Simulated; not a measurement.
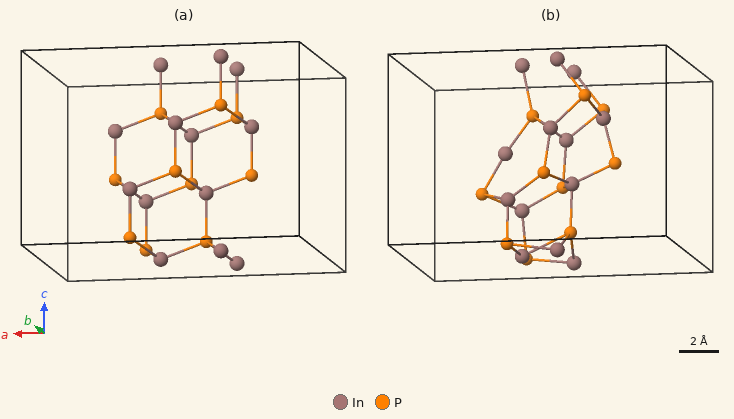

The structure of a wire of composition InP before (left) and after (right) a relaxation, at one scale.

The picture is a ball-and-stick view of the cell of the calculation, with the vacuum cut short, seen from a free direction.

Case: wire along [1 1 1], 20 atoms a period.

Level of theory: DFT PBEsol, scalar-relativistic, plane waves, PAW. Set-up: plane-wave cutoff 420 eV; k-point mesh 1 × 1 × 4; occupations gaussian; smearing width 0.05 eV; collinear spin; cell relaxed at fixed a, b, alpha, beta, gamma; force threshold 0.02 eV/Å; at most 45 steps.

Q: What changed between the two?

A: The run was cut off at its time limit before the relaxation converged, so the last structure is only a point on the way. After 13 geometry steps the energy has fallen by 6.435 eV per cell of the calculation. The largest force component goes from 1.2 to 0.17 eV/Å. An In atom moves most relative to the centre of the atoms: 1.63 Å. By element the largest moves are In 1.63 Å, P 0.86 Å. Along the periodic axis the drawn cell goes c 10.181 → 9.993 Å (−1.8 %). Near-neighbour distances that change, for instance: In–P 4.874 → 2.627 Å, In–P 2.545 → 2.804 Å, In–P 2.545 → 2.720 Å, In–P 2.545 → 2.411 Å. New near contacts form, among them: In–P (4.87 → 2.63 Å). Among the angles between lasting bonds that change: P–In–P 109.5° → 173.8°, P–In–P 109.5° → 162.3°, In–P–In 109.5° → 72.6°. The program noted that the starting moments weren't kept. The run took 24 min on 4 threads of Arm Neoverse V2, with other jobs on the host, peak memory 4.3 GiB.
